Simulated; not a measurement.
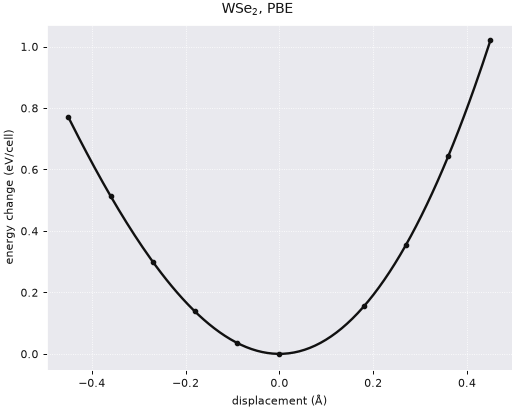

The picture above shows the energy change against displacement for WSe₂, space group P6_3/mmc (No. 194).

Structure:
```xyz
6
Lattice="3.2900 0.0000 0.0000 -1.6450 2.8492 0.0000 0.0000 0.0000 12.9700" Properties=species:S:1:pos:R:3 pbc="T T T"
W     0.0000    1.8995    3.2425
W     1.6450    0.9497    9.7275
Se    0.0000    1.8995    8.0544
Se    1.6450    0.9497    1.5694
Se    0.0000    1.8995   11.4006
Se    1.6450    0.9497    4.9156
```

Method: one atom of a crystal moved along a line, all else fixed, by plane-wave density functional theory with PAW datasets, free energies less that of the undisturbed cell, pressure positive in compression; scalar-relativistic. Level: PBE, no spin polarisation.

wave cutoff 420 eV; k mesh 12×12×2; occupations Gaussian; smearing width 0.05 eV; k shift (0, 0, 0) (mesh steps); start as given; moved atom 3; direction (0.7071, −0.7071, 0) (Cartesian unit vector).

From this curve and the settings, what does the calculation give for the force along the direction (sum over moved atoms), pressure and gap on the k mesh at the same points?

The force along the direction (sum over moved atoms) falls from 3.05 eV/Å at displacement −0.45 Å to −4.69 eV/Å at 0.45 Å, and changes sign near 0.00 Å. The pressure goes from 5.854 GPa at displacement −0.45 Å to 6.840 GPa at 0.45 Å, not monotonically, with a low of 3.711 GPa at 0.00 Å. The gap on the k mesh stays open and runs from 0.881 eV at displacement −0.45 Å to 0.918 eV at 0.45 Å, with its largest value, 0.974 eV, at 0.00 Å.

```tsv
displacement (Å)	force along the direction (sum over moved atoms) (eV/Å)	pressure (GPa)	gap on the k mesh (eV)
-0.45	3.05	5.854	0.881
-0.36	2.63	5.159	0.903
-0.27	2.10	4.567	0.921
-0.18	1.48	4.109	0.939
-0.09	0.78	3.815	0.957
0.00	0.00	3.711	0.974
0.18	-1.75	4.174	0.935
0.27	-2.71	4.783	0.923
0.36	-3.70	5.669	0.918
0.45	-4.69	6.840	0.918
```

Caveats: reference crystal is not relaxed.

Time and hardware: 10 of the runs behind this (PBE single point; inputs of 6 atoms) took 8.2 to 76 s of wall time each (median 56 s), on 2 threads of Arm Neoverse V1. Launch command: `dft run input.yaml --threads 2 --pin off --max-ram 5120MiB --backend cpu --events-out ev --progress --plain --runs-dir out`. The hosts were shared, so the times are rough. The program was a development build.
